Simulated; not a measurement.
Consider FeI2.

```cif
data_structure
_symmetry_space_group_name_H-M 'P 1'
_symmetry_Int_Tables_number 1
_cell_length_a 4.0400
_cell_length_b 4.0400
_cell_length_c 6.7500
_cell_angle_alpha 90.000
_cell_angle_beta 90.000
_cell_angle_gamma 120.000
_cell_volume 95.41
loop_
_atom_site_label
_atom_site_type_symbol
_atom_site_fract_x
_atom_site_fract_y
_atom_site_fract_z
_atom_site_occupancy
I1 I 0.66667 0.33333 0.75000 1
I2 I 0.33333 0.66667 0.25000 1
Fe1 Fe 0.00000 0.00000 0.00000 1
```

Space group P-3m1; not relaxed (largest force 0.6 eV/Å); spin-polarised.

Theory: Kohn-Sham DFT of a periodic cell, HSE06, built-in PAW.

> What will maps of the valence pseudo-density, electron localisation function and spin density show?

Fe–I (2.88 Å): the density is about 0.3 e/Å³ at the midpoint, with its minimum of 0.24 e/Å³ about 1.2 Å from Fe; the ELF is about 0.60 at the midpoint.
The spin density sits on Fe: +3.7 μB in one cell of 3 atoms, with smaller moments on I (up to +0.12 μB): parallel moments, as they must be, since the calculation's own cell holds one magnetic site. The cell of the calculation (3 atoms) carries 4.0 μB of net spin moment.

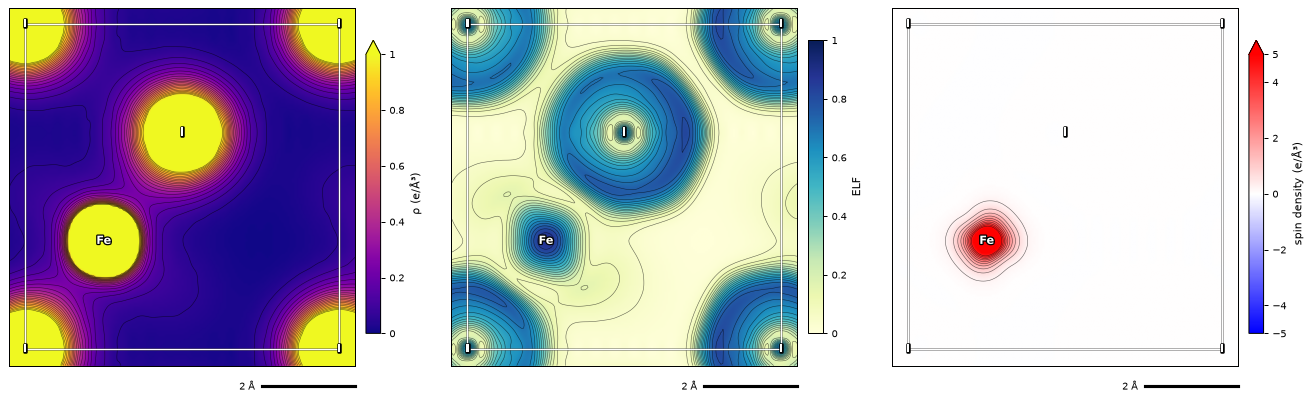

Computed valence pseudo-density, electron localisation function and spin density on the (110) plane of the conventional cell, in this order. 

A run of the HSE06 band structure behind this (3 atoms in its input) took 4.1 min on 2 threads of Intel Xeon Platinum 8488C (Sapphire Rapids), with a peak memory of 1.1 GiB. Command: `dft run input.yaml --threads 2 --pin off --max-ram 5632MiB --backend cpu --events-out ev --progress --plain --runs-dir out`. The host was shared with other jobs. The program was a development build.
